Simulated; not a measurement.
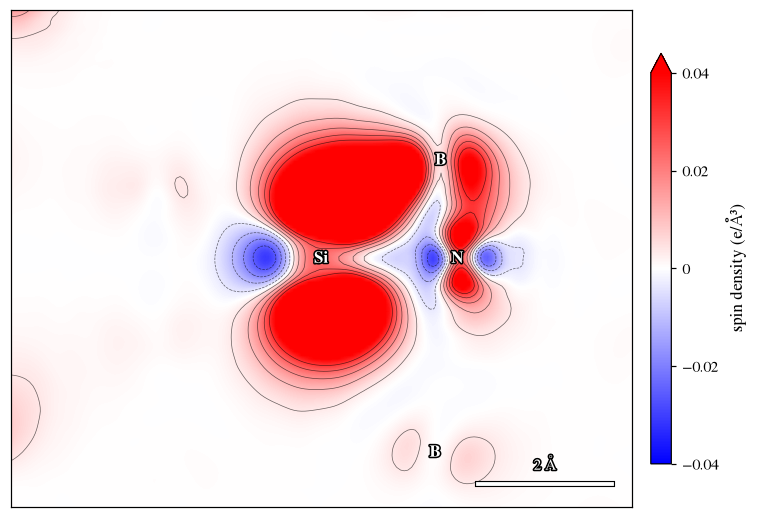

Interstitial Si in BN (64-site supercell, relaxed). Spin density (up less down): a map on a plane through the defect site (centre) and two of its neighbours; periodic copies of the defect may show near the edges.

Host space group Fmm2; k mesh 2×2×2, Gaussian smearing of 0.05 eV; spin-polarised. The Si atom has relaxed 0.4 Å away from where it was put; distances are from its end position. The host cell comes from a database of computed structures, not from a measurement. Periodic copies of the defect are only 8.2 Å apart, so its states may overlap. The defect started at one place with small seeded moments; other sites and spin states weren't tried.

The calculation used DFT PBE, scalar-relativistic, plane waves, PAW.

Core electrons are frozen (PAW), so the fields are smoothed inside the atomic spheres.

Question: How large is the moment, and where does it sit?

Answer: The supercell carries 2.0 μB.
- The unpaired spin is localised: about 90 % of it stands above the even share that like atoms far from the site hold, and about 65 % lies on the five atoms within 2.4 Å of the site, out of 65. The largest shares are on the Si atom at the site (55 %).
- Shares are sums over atomic cells sized by the Bader volumes, so neighbours' cells catch the tails of the central atom's orbitals, and their own moments can be near zero or opposite.

Cost: 3 timed runs behind this (inputs of 64 to 65 atoms) took 15 s to 9.6 min of wall time each, on 4 threads of Arm Neoverse N1. Launch command: `dft run input.yaml --threads 4 --pin off --max-ram 10240MiB --backend cpu --events-out ev --progress --plain --runs-dir out`. The machines were shared, and the program was a development build.
